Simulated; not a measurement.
Run report: GdSi15C16 (charge −1), geometry relaxation (part 2 of 3)

GdSi15C16 (defect cell, 32 atoms in the cell, total charge −1); DFT PBEsol, scalar-relativistic, plane waves, PAW, spin-polarised; cutoff 420 eV, 2×2×2 k-mesh, Gaussian smearing of 0.02 eV, collinear spins. The structure derives from a Materials Project entry. It belongs to a series of runs on one base structure; here: Gd_Si, charge -1, atoms relaxed at the host's cell.

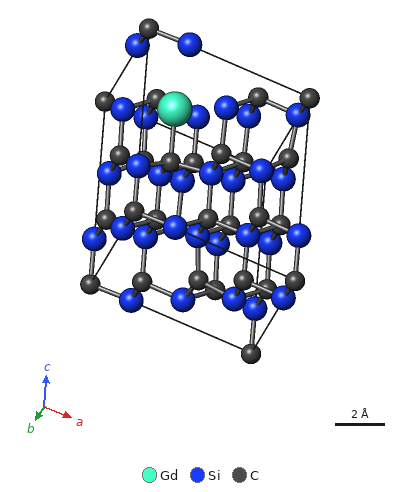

*The geometry at step 3 of the log (ball-and-stick view of the cell of the calculation, seen at an oblique angle).*

**Output, continued**
```
SCF iter   1: F=—  HF=-22490.364346 eV  |F-HF|=—  |Δ(HF+E_count)|=         —  Δρ=9.16e-4 (↑8.90e-4 ↓9.16e-4)  dr2=1.43e-2  dr2_m=8.65e-5  M=7.000 μB ∫|m|=7.178 μB  β_m=0.30  ethr=1.00e-5  ⟨swp⟩=2.0  Hψ=1098  notcnv=0  defer=111
preconditioner: auto → Resta (q_TF=auto, 2.372 Å⁻¹)  ε∞=5.3  [insulator: Δε(μ)=1.646 eV  Ē_g=11.742 eV  σ=0.020 eV  W_gap=1.00  n_scr=78 (ndim 8)  ℏωp=24.2 eV  f_vac=0.000  D(μ)=0.00/eV (n_scr^D=0)  ε∞_Penn≈5.3]
spin=Collinear: Resta preconditioning applied to the charge; magnetization (m = ρ↑ − ρ↓) channel mixes plain (no charge-response kernel on spin).
SCF iter   2: F=—  HF=-22490.361758 eV  |F-HF|=—  |Δ(HF+E_count)|=   2.59e-3  Δρ=6.01e-4 (↑6.01e-4 ↓6.00e-4)  dr2=5.92e-3  dr2_m=3.99e-5  M=7.000 μB ∫|m|=7.179 μB  β_m=0.57  ethr=9.98e-6  ⟨swp⟩=2.0  Hψ=349  notcnv=0  defer=111
SCF iter   3: F=—  HF=-22490.359781 eV  |F-HF|=—  |Δ(HF+E_count)|=   1.98e-3  Δρ=1.35e-4 (↑1.35e-4 ↓1.10e-4)  dr2=1.92e-4  dr2_m=1.83e-6  M=7.000 μB ∫|m|=7.178 μB  β_m=0.52  ethr=4.14e-6  ⟨swp⟩=2.0  Hψ=562  notcnv=0  defer=111
SCF iter   4: F=—  HF=-22490.359720 eV  |F-HF|=—  |Δ(HF+E_count)|=   6.08e-5  Δρ=5.89e-5 (↑5.75e-5 ↓5.89e-5)  dr2=4.92e-5  dr2_m=5.09e-8  M=7.000 μB ∫|m|=7.178 μB  β_m=0.58  ethr=1.34e-7  ⟨swp⟩=2.0  Hψ=650  notcnv=0  defer=111
iter 5 did not close the SCF: its close was put off until two iterations running show no level that it waits for move by more than its bar (scf_convergence_deferred on its scf_iter line)
SCF iter   5: F=-22490.359710 eV  HF=-22490.359712 eV  |F-HF|=2.20e-6  |Δ(HF+E_count)|=   7.63e-6  Δρ=1.99e-5 (↑1.96e-5 ↓1.99e-5)  dr2=5.91e-6  dr2_m=1.20e-8  M=7.000 μB ∫|m|=7.178 μB  β_m=0.65  ethr=4.26e-9  ⟨swp⟩=15.2  Hψ=3687  notcnv=0
SCF iter   6: F=-22490.359712 eV  HF=-22490.359712 eV  |F-HF|=1.19e-8  |Δ(HF+E_count)|=   6.04e-7  Δρ=4.13e-6 (↑4.13e-6 ↓4.03e-6)  dr2=2.08e-7  dr2_m=3.97e-10  M=7.000 μB ∫|m|=7.178 μB  ethr=4.14e-9  ⟨swp⟩=8.5  Hψ=2634  notcnv=0
SCF 2 converged in 6 iterations: F = -22490.359712 eV  dr2 = 2.08e-7
relax step   2: F+E_penalty+E_count = -22490.35971177 eV  Δ(F+E_penalty+E_count) = -3.043e-2 eV  max|allowed force component| = 1.644e-1 eV/Å  Δτ_max = 0.0156 Å  (6 SCF iters, dr2 threshold 6.09e-6 eV, accepted)
SCF iter   1: F=—  HF=-22490.371497 eV  |F-HF|=—  |Δ(HF+E_count)|=         —  Δρ=6.76e-4 (↑6.64e-4 ↓6.76e-4)  dr2=8.76e-3  dr2_m=2.25e-5  M=7.000 μB ∫|m|=7.177 μB  β_m=0.30  ethr=3.38e-5  ⟨swp⟩=3.0  Hψ=1082  notcnv=0  defer=107
preconditioner: auto → Resta (q_TF=auto, 2.372 Å⁻¹)  ε∞=5.3  [insulator: Δε(μ)=1.664 eV  Ē_g=11.745 eV  σ=0.020 eV  W_gap=1.00  n_scr=78 (ndim 8)  ℏωp=24.2 eV  f_vac=0.000  D(μ)=0.00/eV (n_scr^D=0)  ε∞_Penn≈5.3]
spin=Collinear: Resta preconditioning applied to the charge; magnetization (m = ρ↑ − ρ↓) channel mixes plain (no charge-response kernel on spin).
SCF iter   2: F=—  HF=-22490.369875 eV  |F-HF|=—  |Δ(HF+E_count)|=   1.62e-3  Δρ=4.03e-4 (↑4.03e-4 ↓3.93e-4)  dr2=2.84e-3  dr2_m=1.03e-5  M=7.000 μB ∫|m|=7.177 μB  β_m=0.48  ethr=6.13e-6  ⟨swp⟩=2.0  Hψ=533  notcnv=0  defer=107
SCF iter   3: F=—  HF=-22490.369033 eV  |F-HF|=—  |Δ(HF+E_count)|=   8.42e-4  Δρ=1.11e-4 (↑1.11e-4 ↓1.02e-4)  dr2=1.85e-4  dr2_m=8.77e-7  M=7.000 μB ∫|m|=7.178 μB  β_m=0.47  ethr=1.99e-6  ⟨swp⟩=2.0  Hψ=517  notcnv=0  defer=107
SCF iter   4: F=—  HF=-22490.368900 eV  |F-HF|=—  |Δ(HF+E_count)|=   1.33e-4  Δρ=5.03e-5 (↑4.50e-5 ↓5.03e-5)  dr2=2.27e-5  dr2_m=2.23e-7  M=7.000 μB ∫|m|=7.177 μB  β_m=0.56  ethr=1.29e-7  ⟨swp⟩=2.2  Hψ=617  notcnv=0  defer=107
SCF iter   5: F=—  HF=-22490.368898 eV  |F-HF|=—  |Δ(HF+E_count)|=   2.22e-6  Δρ=1.51e-5 (↑1.51e-5 ↓1.49e-5)  dr2=2.49e-6  dr2_m=7.93e-8  M=7.000 μB ∫|m|=7.178 μB  β_m=0.68  ethr=1.58e-8  ⟨swp⟩=2.0  Hψ=586  notcnv=0  defer=107
SCF iter   6: F=-22490.368898 eV  HF=-22490.368898 eV  |F-HF|=7.23e-9  |Δ(HF+E_count)|=   3.59e-7  Δρ=2.88e-6 (↑2.77e-6 ↓2.88e-6)  dr2=9.48e-8  dr2_m=1.87e-10  M=7.000 μB ∫|m|=7.178 μB  ethr=1.18e-9  ⟨swp⟩=16.2  Hψ=3303  notcnv=0
SCF 3 converged in 6 iterations: F = -22490.368898 eV  dr2 = 9.48e-8
relax step   3: F+E_penalty+E_count = -22490.36889767 eV  Δ(F+E_penalty+E_count) = -9.186e-3 eV  max|allowed force component| = 2.338e-2 eV/Å  Δτ_max = 0.0063 Å  (6 SCF iters, dr2 threshold 1.69e-6 eV, accepted)
iter 1 solved again at ethr=6.64e-11 eV; its pass at ethr=3.10e-3 eV (dr2=9.49e-8 eV) is discarded
SCF iter   1: F=—  HF=-22490.368898 eV  |F-HF|=—  |Δ(HF+E_count)|=         —  Δρ=2.88e-6 (↑2.77e-6 ↓2.88e-6)  dr2=9.48e-8  dr2_m=1.87e-10  M=7.000 μB ∫|m|=7.178 μB  β_m=0.30  ethr=6.64e-11  ⟨swp⟩=1.0  Hψ=1024  notcnv=0
preconditioner: auto → Resta (q_TF=auto, 2.372 Å⁻¹)  ε∞=5.3  [insulator: Δε(μ)=1.659 eV  Ē_g=11.741 eV  σ=0.020 eV  W_gap=1.00  n_scr=78 (ndim 8)  ℏωp=24.2 eV  f_vac=0.000  D(μ)=0.00/eV (n_scr^D=0)  ε∞_Penn≈5.3]
spin=Collinear: Resta preconditioning applied to the charge; magnetization (m = ρ↑ − ρ↓) channel mixes plain (no charge-response kernel on spin).
SCF iter   2: F=-22490.368898 eV  HF=-22490.368898 eV  |F-HF|=7.79e-10  |Δ(HF+E_count)|=   2.02e-9  Δρ=2.09e-6 (↑1.99e-6 ↓2.09e-6)  dr2=5.36e-8  dr2_m=1.04e-10  M=7.000 μB ∫|m|=7.178 μB  ethr=6.63e-11  ⟨swp⟩=7.0  Hψ=1988  notcnv=0
SCF 4 converged in 2 iterations: F = -22490.368898 eV  dr2 = 5.36e-8
relax step   4: F+E_penalty+E_count = -22490.36889768 eV  Δ(F+E_penalty+E_count) = -8.440e-9 eV  max|allowed force component| = 2.336e-2 eV/Å  Δτ_max = 0.0000 Å  (2 SCF iters, accepted)
SCF converged after 2 iterations
Magnetization: 7.0000 μB (75.0000 up, 68.0000 down)
Absolute magnetization: 7.1779 μB (∫|ρ↑−ρ↓|, with the PAW one-centre terms)
Spin contamination: 0.0132 ħ² per cell (⟨S²⟩ above its minimum at these occupations)
Per-site moments (μB) at R_I (Å): [(6.70376052710557, 0.9066562428599406), (0.000481552946585067, 0.7503294992034711), (0.0004815529465857625, 0.7503294992034713), (-0.0002450164835801783, 0.7657797673397417), (0.00048155294658591165, 0.7503294992034713), (0.0004815529465852489, 0.7503294992034713), (0.00048155294658562027, 0.7503294992034718), (-0.0002450164835800316, 0.7657797673397416), (0.00048155294658586546, 0.7503294992034714), (0.0004815529465857496, 0.7503294992034718), (0.0004815529465856346, 0.7503294992034719), (-0.0002450164835798427, 0.7657797673397416), (0.0004815529465857352, 0.7503294992034715), (0.00048155294658591507, 0.7503294992034716), (0.00048155294658578046, 0.7503294992034715), (0.00048155294658576534, 0.7503294992034719), (-0.01495660152013664, 0.7503294992034713), (0.0014373608614965294, 0.7657797673397427), (0.0014373608614964002, 0.7657797673397421), (0.001437360861496591, 0.7657797673397417), (0.001437360861496415, 0.7657797673397421), (0.0014373608614965216, 0.7657797673397426), (0.001437360861496555, 0.7657797673397416), (0.0014373608614962805, 0.7657797673397423), (-0.014956601520136234, 0.7503294992034714), (0.0014373608614964386, 0.7657797673397416), (-0.014956601520136767, 0.7503294992034711), (0.0014373608614965255, 0.7657797673397423), (0.0014373608614961346, 0.7657797673397428), (0.0014373608614962868, 0.765779767339742), (0.0014373608614963321, 0.7657797673397421), (-0.01495660152013598, 0.7503294992034713)]
Free energy (F): -22490.368898 eV
Harris-Foulkes:  -22490.368898 eV  (|F-HF|=7.79e-10)
Internal energy: -22490.368898 eV  (E = F + TS)
E sigma→0 (E₀):  -22490.368898 eV
Fermi energy:    11.493869 eV
--- Per-component energies (eV) ---
  E_band       = 515.731858
  E_kinetic    = 2582.893308
  E_local      = -4243.200650  (includes V_loc(G=0)·N_el)
  E_nonlocal   = 1104.458889
  E_hartree    = 1653.575647
  E_xc         = -1874.351580
  E_vxc        = -1982.268977  (∫ρ·V_xc dr)
  E_paw        = -15358.457316  (= ΣΔE_a)
  E_vpaw       = -253.304770  (= ΣTr[D̂ρ^β])
  E_aug_tail   = 0.000193  (compensation charges beyond the density's cutoff)
  E_ewald      = -6356.759577
  E_core_change = 1.472189  (= ΣΔE_core)
  E_smearing   = -0.000000  (= −TS)
  E_closure    = 0.000000  (closes the sum)
  E_deformation_potential = -19.238985  (in the stress; not in F)
  Σ components = -22490.368898   (vs F -22490.368898, Δ=0.00e0)
--- Forces (eV/Å), atoms counted from 1 ---
  atom   1  Gd     0.00000000     0.00000000     0.00000000
  atom   2  Si     0.00616555    -0.02336306     0.00616555
  atom   3  Si    -0.00616555     0.00616555     0.02336306
  atom   4  Si    -0.00000000    -0.00000000    -0.00000000
  atom   5  Si    -0.02336306     0.00616555     0.00616555
  atom   6  Si    -0.00616555    -0.02336306    -0.00616555
  atom   7  Si    -0.00616555    -0.00616555    -0.02336306
  atom   8  Si    -0.00000000    -0.00000000    -0.00000000
  atom   9  Si     0.00616555     0.02336306    -0.00616555
  atom  10  Si     0.02336306    -0.00616555     0.00616555
  atom  11  Si     0.00616555    -0.00616555     0.02336306
  atom  12  Si    -0.00000000     0.00000000     0.00000000
  atom  13  Si    -0.00616555     0.02336306     0.00616555
  atom  14  Si     0.02336306     0.00616555    -0.00616555
  atom  15  Si     0.00616555     0.00616555    -0.02336306
  atom  16  Si    -0.02336306    -0.00616555    -0.00616555
  atom  17  C     -0.00819086     0.00819086     0.00819086
  atom  18  C      0.00291592     0.00291592     0.00865870
  atom  19  C      0.00291592    -0.00291592    -0.00865870
  atom  20  C     -0.00291592    -0.00865870     0.00291592
  atom  21  C      0.00865870    -0.00291592    -0.00291592
  atom  22  C     -0.00865870     0.00291592    -0.00291592
  atom  23  C     -0.00865870    -0.00291592     0.00291592
  atom  24  C     -0.00291592     0.00291592    -0.00865870
  atom  25  C      0.00819086     0.00819086    -0.00819086
  atom  26  C     -0.00291592    -0.00291592     0.00865870
  atom  27  C      0.00819086    -0.00819086     0.00819086
  atom  28  C      0.00865870     0.00291592     0.00291592
  atom  29  C      0.00291592    -0.00865870    -0.00291592
  atom  30  C     -0.00291592     0.00865870    -0.00291592
  atom  31  C      0.00291592     0.00865870     0.00291592
  atom  32  C     -0.00819086    -0.00819086    -0.00819086
  max |Σ_I F_I| component: 8.67e-18 eV/Å
--- Charged-cell corrections in eV (Makov–Payne, q = -1.000 e, ε = 10.436) ---
  F (periodic)     = -22490.368898  (uncorrected; the corrections below are reported, never added to it)
  E_corr1          = +0.288135  (monopole, q²α_M/2εL)
  F Makov-Payne    = -22490.080762  (F + E_corr1; no measured alignment; for a localised charge, not one spread in a band: unchecked)
  no potential alignment in this run, which stands beside a crystal: run the host's input off dft write-host-input, and read the two finished runs by dft place-levels (neither reads a slab, a wire or a sheet, whose cell leaves a vacuum)
--- Band table (eV) ---
  k-point 0 ↑: bands = ["-32.1867", "-10.1350", "-10.1350", "-10.1350", "-4.0937", "-4.0937", "-4.0937", "-3.5214", "-1.3932", "-1.3932", "-1.3932", "-1.3577", "-1.3577", "-1.3577", "-1.3483", "-1.3483", "-0.7298", "-0.7298", "-0.7298", "0.0309", "2.8987", "2.8987", "2.8987", "2.9236", "2.9236", "3.0296", "3.0296", "3.0296", "3.5819", "3.5819", "3.5819", "4.8160", "5.7456", "5.7456", "5.7456", "5.8535", "5.9414", "5.9414", "5.9414", "6.1275", "6.1275", "6.1275", "6.1537", "6.1537", "6.8141", "6.8141", "6.8141", "7.5799", "7.5799", "7.5799", "7.6707", "7.6707", "7.7284", "7.8114", "7.8114", "7.8114", "8.0979", "8.2307", "8.2307", "8.2307", "8.5175", "8.5175", "8.5175", "8.9448", "8.9448", "8.9448", "9.4658", "9.4658", "9.5332", "9.5480", "9.5480", "9.5480", "10.3872", "10.3872", "10.3872", "13.3417", "13.3417", "13.5414", "13.5414", "13.5414", "13.6509", "13.6509", "13.6509", "14.1183", "14.1183", "14.1183", "14.6432", "16.0063", "16.0063", "16.1396", "16.1396", "16.1396", "17.0104", "17.7781", "17.7781", "17.7781", "17.8616", "17.8616", "17.8616", "17.9647", "17.9647", "17.9647", "18.0379", "18.0379", "18.2757", "18.2757", "18.2757"]
  k-point 1 ↑: bands = ["-32.1867", "-10.1350", "-10.1346", "-10.1346", "-4.7906", "-3.4276", "-3.2326", "-3.2326", "-2.8693", "-2.0429", "-1.8453", "-1.8365", "-1.8365", "-1.1965", "-0.8589", "-0.7230", "-0.7230", "0.0542", "0.1524", "0.1524", "2.4900", "2.5375", "2.5784", "2.5784", "2.8083", "2.9345", "3.1543", "3.4507", "3.4507", "4.1078", "4.6650", "4.7909", "4.9463", "4.9463", "5.3971", "5.5856", "5.7160", "5.7160", "5.9854", "6.0057", "6.3099", "6.3099", "6.8693", "7.0490", "7.1053", "7.1053", "7.1555", "7.1951", "7.1951", "7.3985", "7.4508", "7.4508", "7.5234", "8.0104", "8.0104", "8.0609", "8.2707", "8.3051", "8.3051", "8.3338", "8.4344", "8.4344", "8.5337", "8.8032", "8.9565", "9.0062", "9.0213", "9.0213", "9.1519", "9.3186", "9.3186", "9.8679", "10.1089", "10.5696", "10.5696", "12.3964", "13.0555", "13.0555", "14.0558", "14.5565", "14.7046", "14.8116", "14.8116", "15.1871", "15.3650", "15.3797", "15.4849", "15.6694", "15.6694", "15.8642", "15.9193", "15.9193", "16.2501", "16.7276", "16.8672", "17.1268", "17.1268", "17.2057", "17.4743", "17.5965", "17.5965", "17.6609", "17.7464", "17.9389", "18.1424", "18.1424", "18.2481"]
  k-point 0 ↓: bands = ["-29.2001", "-8.1443", "-8.1443", "-8.1443", "-4.0623", "-4.0623", "-4.0623", "-3.5055", "-1.3881", "-1.3881", "-1.3881", "-1.3550", "-1.3550", "-1.3550", "-1.3444", "-1.3444", "-0.6427", "-0.6427", "-0.6427", "0.0542", "2.9045", "2.9045", "2.9045", "2.9298", "2.9298", "3.0395", "3.0395", "3.0395", "3.6220", "3.6220", "3.6220", "4.8561", "5.7635", "5.7635", "5.7635", "5.8716", "5.9559", "5.9559", "5.9559", "6.1485", "6.1485", "6.1485", "6.1773", "6.1773", "6.8478", "6.8478", "6.8478", "7.6536", "7.6536", "7.6536", "7.6784", "7.6784", "7.7315", "7.9464", "7.9464", "7.9464", "8.9324", "8.9324", "8.9324", "9.4056", "9.4699", "9.4699", "9.4941", "9.4941", "9.4941", "10.4913", "10.4913", "10.4913", "12.9377", "13.1226", "13.1226", "13.1226", "13.2944", "13.2944", "13.2944", "13.5310", "13.5310", "13.8164", "13.8164", "13.8164", "13.8207", "13.8207", "13.8207", "14.2963", "14.2963", "14.2963", "15.0785", "16.2017", "16.2017", "16.2017", "16.3801", "16.3801", "17.0443", "17.8662", "17.8662", "17.8662", "17.8837", "17.8837", "17.8837", "18.0206", "18.0206", "18.0206", "18.0443", "18.0443", "18.2882", "18.2882", "18.2882"]
  k-point 1 ↓: bands = ["-29.2002", "-8.1449", "-8.1426", "-8.1426", "-4.7676", "-3.4252", "-3.1961", "-3.1961", "-2.8521", "-2.0354", "-1.8289", "-1.8023", "-1.8023", "-1.1451", "-0.8564", "-0.7067", "-0.7067", "0.1016", "0.1928", "0.1928", "2.4957", "2.5459", "2.5918", "2.5918", "2.8287", "2.9548", "3.1574", "3.4723", "3.4723", "4.1258", "4.6742", "4.8275", "4.9676", "4.9676", "5.4219", "5.5915", "5.7352", "5.7352", "6.0090", "6.0347", "6.3390", "6.3390", "6.9253", "7.1132", "7.1610", "7.1610", "7.1612", "7.2117", "7.2117", "7.4413", "7.5018", "7.5018", "7.5388", "8.1973", "8.1973", "8.4382", "8.8043", "8.8977", "8.9034", "8.9034", "8.9512", "9.1411", "9.3090", "9.3090", "9.9297", "10.0989", "10.6642", "10.6642", "12.3234", "12.9890", "12.9890", "13.1928", "13.3437", "13.3437", "13.4006", "13.4019", "13.5592", "13.5592", "14.3362", "14.8672", "14.9415", "14.9415", "14.9550", "15.2125", "15.4603", "15.4687", "15.6984", "15.7094", "15.7094", "15.9421", "16.0033", "16.0033", "16.3670", "16.8410", "16.9485", "17.1939", "17.1939", "17.3047", "17.5365", "17.6395", "17.6395", "17.6696", "17.7778", "17.9911", "18.2207", "18.2207", "18.2606"]
```

The PBEsol relaxation behind this (32 atoms in its input) took 27 s of wall time on 8 threads of Arm Neoverse N1, with a peak memory of 1 GiB. The command was `dft run input.yaml --threads 8 --pin off --max-ram 16384MiB --backend cpu --events-out ev --progress --plain --runs-dir out`. The machine was shared, and the program was a development build.
